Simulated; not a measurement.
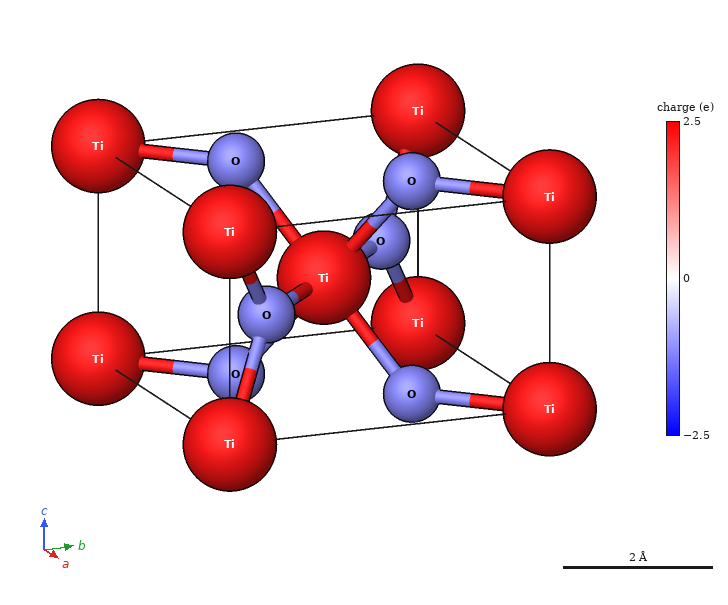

This ball-and-stick model is shown slightly off an axis. One simulation cell is outlined, and atoms on its boundary appear in each equivalent place. The atoms of this TiO₂ cell are coloured by their Bader charge.

The calculation used an electronic-structure code, DFT PBE, scalar-relativistic, plane waves, PAW, with a cutoff energy of 420 eV, a 6×6×10 mesh of k-points, Gaussian smearing of 0.02 eV, no spin polarisation.

Which atoms are positive and which negative?

Answer. Most positive: Ti; most negative: O. Charges: about Ti +2.3 e; O -1.1 e. The transfer is large, as in an ionic solid.

The model was built from a measured structure from the Crystallography Open Database. Earlier steps of the study, as a rule a relaxation of our own, may have changed the cell and positions, so they can lie some per cent off the listed ones. A calculation with the program used it as input.

Timing: a run of the PBE single point behind this (6 atoms in its input) needed 63 s (wall time) on one thread of Arm Neoverse V2. The host was shared, so the time is rough. The program was a development build.
